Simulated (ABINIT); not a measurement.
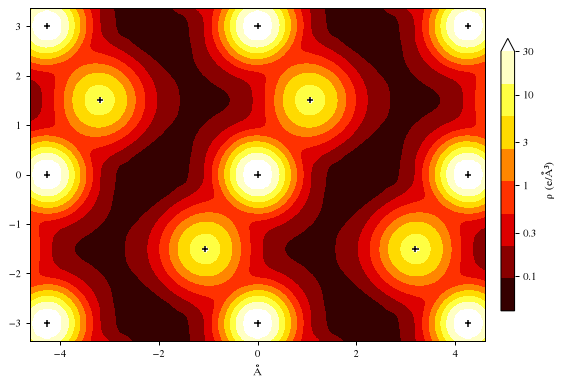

The valence charge density (pseudo) on a plane through atoms (crosses mark nuclei in the plane).

Theory: ABINIT 10.8.3, Kohn-Sham DFT of a periodic cell, r2SCAN, unnamed-code PAW PBE default generated set, frozen core.

Candidates:
A. Ge, a = 5.66 Å, b = 5.66 Å, c = 5.66 Å, α = 90.00°, β = 90.00°, γ = 90.00°. Space group Fd-3m.
B. FePt, a = 2.72 Å, b = 2.72 Å, c = 3.72 Å, α = 90.00°, β = 90.00°, γ = 90.00°. Space group P4/mmm; spin-polarised.
C. Cu$_{2}$O, a = 4.26 Å, b = 4.26 Å, c = 4.26 Å, α = 90.00°, β = 90.00°, γ = 90.00°. Space group Pn-3m.

Question: Which system is this?

Answer: Candidate C: Cu$_{2}$O on the (11̄0) plane of the conventional cell, which holds Cu and O. Cu–O (1.84 Å): ρ is about 0.82 e/Å³ halfway.

Timing: 3 timed runs behind this (inputs of 2 to 6 atoms) needed 59 s to 2.6 min of wall time each, on 4 MPI ranks of AMD EPYC 9R45 (Zen 5) or Intel Xeon 6975P-C (Granite Rapids). The hosts were shared with other jobs, which can slow a run.
